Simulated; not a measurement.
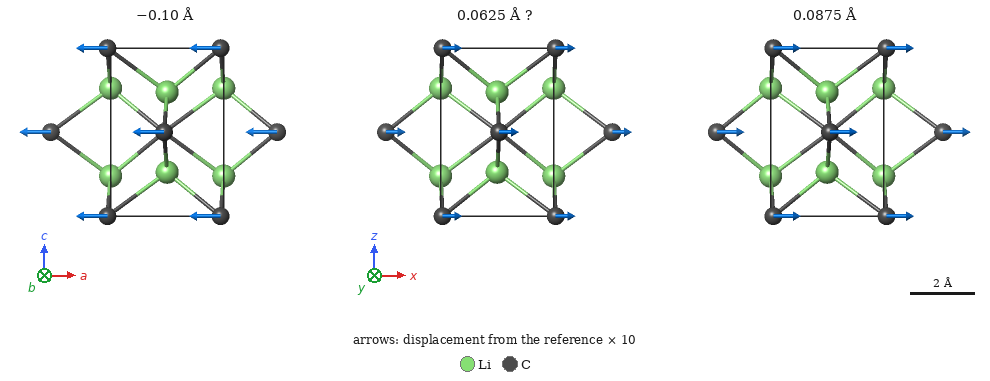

Energy scan for solid LiC (Immm), in which the whole C sublattice is shifted rigidly, along Cartesian [1 0 0], all else fixed. A ball-and-stick model of the conventional cell (2 times the calculation's cell), seen along the b axis. Blue arrows: displacements from the reference. Lengths and directions refer to the drawn axes.

Level of theory: DFT PBEsol, scalar-relativistic, plane waves, PAW. Set-up: plane-wave cutoff 420 eV; k-point mesh 8 × 8 × 8; occupations gaussian; smearing width 0.05 eV; no spin polarisation. Energies (free energies at the smearing named) are counted from the relaxed crystal.

| displacement (Å) | E − E(ref) (meV/cell) |
| --- | --- |
| −0.1000 | 22.5 |
| −0.0500 | 5.6 |
| 0.0000 | 0.0 |
| 0.0125 | 0.4 |
| 0.0250 | 1.4 |
| 0.0375 | 3.2 |
| 0.0625 | ? |
| 0.0750 | 12.6 |
| 0.0875 | 17.2 |

**Fill in the missing row.**

A straight line between the two neighbours gives 9.5 meV/cell. A cubic through the four nearest rows (0.0250, 0.0375, 0.0750, 0.0875) gives, with Lagrange weights, (−0.2000)(1.4) + (0.5000)(3.2) + (1.0000)(12.6) + (−0.3000)(17.2) = 8.8 meV/cell. The calculation gives 8.8 meV/cell, so the cubic is right to the digits shown and the straight line 0.7 meV/cell too high, as the curve bends upwards here.

The whole profile:

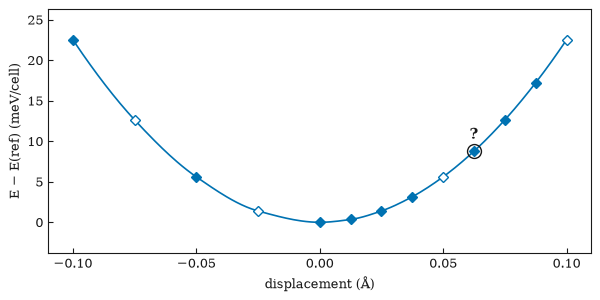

Time and hardware: 9 of the runs behind this (PBEsol single point; inputs of 4 atoms) needed 3.6 to 6.1 s of wall time each (median 4.5 s), on one thread of Arm Neoverse V1. Launch command: `dft run input.yaml --threads 1 --pin off --max-ram 2560MiB --backend cpu --events-out ev --progress --plain --runs-dir out`. The hosts were shared, and the program was a development build.
